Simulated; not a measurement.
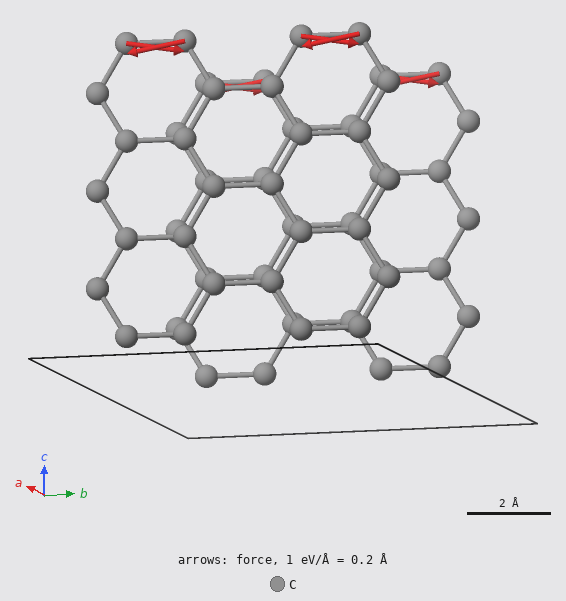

Starting geometry of a slab of composition C (cut from the R-3m phase) with the computed forces as red arrows. The picture is a ball-and-stick view of the 1 × 2 repeat of the cell, outlined in the plane, without the vacuum, seen from a free direction.

Case: lower part held, upper part relaxed from the bulk's places. The slab is the (1 1 0) face of C. 12 atoms are held fixed.

Level of theory: DFT PBEsol, scalar-relativistic, plane waves, PAW.

Input file:
```yaml
crystal:
  lattice:
    - [7.7360835978, 0.0, 0.0]
    - [-1.5631267545, 3.9617361875, 0.0]
    - [0.0, 0.0, 22.3767307536]
  atoms:
    - { symbol: C, position: [0.2500405969, 0.333360398, 0.3351696046] }
    - { symbol: C, position: [0.7500405969, 0.333360398, 0.3351696046] }
    - { symbol: C, position: [0.2499594031, 0.666639602, 0.3351696046] }
    - { symbol: C, position: [0.7499594031, 0.666639602, 0.3351696046] }
    - { symbol: C, position: [0.2500405969, 0.833360398, 0.3901130698] }
    - { symbol: C, position: [0.7500405969, 0.833360398, 0.3901130698] }
    - { symbol: C, position: [0.2499594031, 0.166639602, 0.3901130698] }
    - { symbol: C, position: [0.7499594031, 0.166639602, 0.3901130698] }
    - { symbol: C, position: [0.2500405969, 0.333360398, 0.4450565349] }
    - { symbol: C, position: [0.7500405969, 0.333360398, 0.4450565349] }
    - { symbol: C, position: [0.2499594031, 0.666639602, 0.4450565349] }
    - { symbol: C, position: [0.7499594031, 0.666639602, 0.4450565349] }
    - { symbol: C, position: [0.2500405969, 0.833360398, 0.5] }
    - { symbol: C, position: [0.7500405969, 0.833360398, 0.5] }
    - { symbol: C, position: [0.2499594031, 0.166639602, 0.5] }
    - { symbol: C, position: [0.7499594031, 0.166639602, 0.5] }
    - { symbol: C, position: [0.2500405969, 0.333360398, 0.5549434651] }
    - { symbol: C, position: [0.7500405969, 0.333360398, 0.5549434651] }
    - { symbol: C, position: [0.2499594031, 0.666639602, 0.5549434651] }
    - { symbol: C, position: [0.7499594031, 0.666639602, 0.5549434651] }
    - { symbol: C, position: [0.2500405969, 0.833360398, 0.6098869302] }
    - { symbol: C, position: [0.7500405969, 0.833360398, 0.6098869302] }
    - { symbol: C, position: [0.2499594031, 0.166639602, 0.6098869302] }
    - { symbol: C, position: [0.7499594031, 0.166639602, 0.6098869302] }
    - { symbol: C, position: [0.2500405969, 0.333360398, 0.6648303954] }
    - { symbol: C, position: [0.7500405969, 0.333360398, 0.6648303954] }
    - { symbol: C, position: [0.2499594031, 0.666639602, 0.6648303954] }
    - { symbol: C, position: [0.7499594031, 0.666639602, 0.6648303954] }
basis:
  ecutwfc: 420
kpoints:
  mp_grid: { grid: [5, 9, 1] }
hamiltonian:
  xc: pbesol
scf:
  occupations: { method: gaussian, width: 0.05 }
output:
  forces: true
  eigenvalues: true
  write_density: true
  write_potential: true
  elf: true
  volumetric_format: npy
relax:
  adjacent_minimum: "off"
  f_tol: 0.02
  max_steps: 90
  constraints: [{ sites: [0, 1, 2, 3, 4, 5, 6, 7, 8, 9, 10, 11] }]
efield:
  axis: 3
  dipole_correction: true
  ramp_width: 0.04
```

Run as
```bash
dft run input.yaml --threads 4 --pin off --max-ram 10240MiB --backend cpu --events-out ev --progress --plain --runs-dir out
```

What follows when this structure is relaxed?

Answer. It isn't relaxed: the largest force vector, on C atoms, is 7.19 eV/Å. The final displacements follow the starting forces only in part (cosine between the two patterns 0.78). The largest moves, 0.14 Å, are those of C25, C26, C27 and C28. C28 goes at 42° to the normal (−c side). The cell stays as it was. Near-neighbour distances that change, for instance: C25–C27 1.420 → 1.237 Å, C21–C23 1.420 → 1.391 Å, C17–C23 1.420 → 1.430 Å, C13–C15 1.420 → 1.412 Å. Bond angles that change, for instance: C20–C22–C28 120.0° → 113.5°, C23–C25–C27 120.0° → 126.0°. After 4 accepted moves (6 points after the start) the energy has fallen by 2.008 eV per cell of the calculation. Largest force component left free by the constraints: 6.6 eV/Å at the start, 0.0035 eV/Å at the end. The line search rejected the trial step at point 2 of the run, counted from 0. 1 step only repeated the SCF at the same geometry.

Run time: the PBEsol relaxation behind this (28 atoms in its input) took 5.6 min (wall time) on 4 threads of Arm Neoverse V1, with a peak memory of 2 GiB. The host was shared, so the time is rough. The program was a development build.
